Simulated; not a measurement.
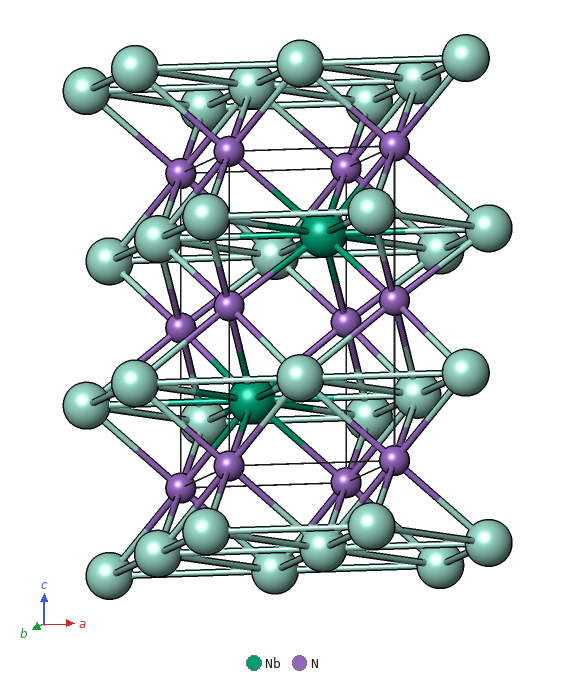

The image is a ball-and-stick drawing of a crystal, viewed from a general direction. One unit cell is framed, with atoms on its boundary repeated. The first bonded neighbours in the surrounding cells are also shown, in fainter colours.

NbN, a = 2.98 Å, b = 2.98 Å, c = 5.57 Å, α = 90.00°, β = 90.00°, γ = 120.00°.

Method used: unnamed code, DFT PBE, spin-orbit coupling, plane waves, PAW. It ran with a kinetic-energy cutoff of 420 eV, k-grid 14×14×6, Gaussian smearing of 0.05 eV, spinor wavefunctions.

**How large a gap does the method give, if there is one?**

No gap: in this calculation bands cross the Fermi level.

**Under what pressure is the structure?**

The computed pressure is 0.3 GPa (compressed: it would expand).

Origin of the cell: a structure as deposited in the Crystallography Open Database. The cell was then strained or its atoms displaced on purpose. The program was used for an electronic-structure calculation on it.

At this level of theory the run's own cell isn't at rest (forces up to 0.9 eV/Å), so its distances can differ from those at equilibrium, the more so the softer the solid.

Run time: a run of the PBE single point with spin-orbit coupling behind this (4 atoms in its input) took 33 s (wall time) on 4 threads of Arm Neoverse V2, with a peak memory of 0.94 GiB. Command: `dft run input.yaml --threads 4 --pin off --max-ram 7168MiB --backend cpu --events-out ev --progress --plain --runs-dir out`. The host was shared, and the program was a development build.
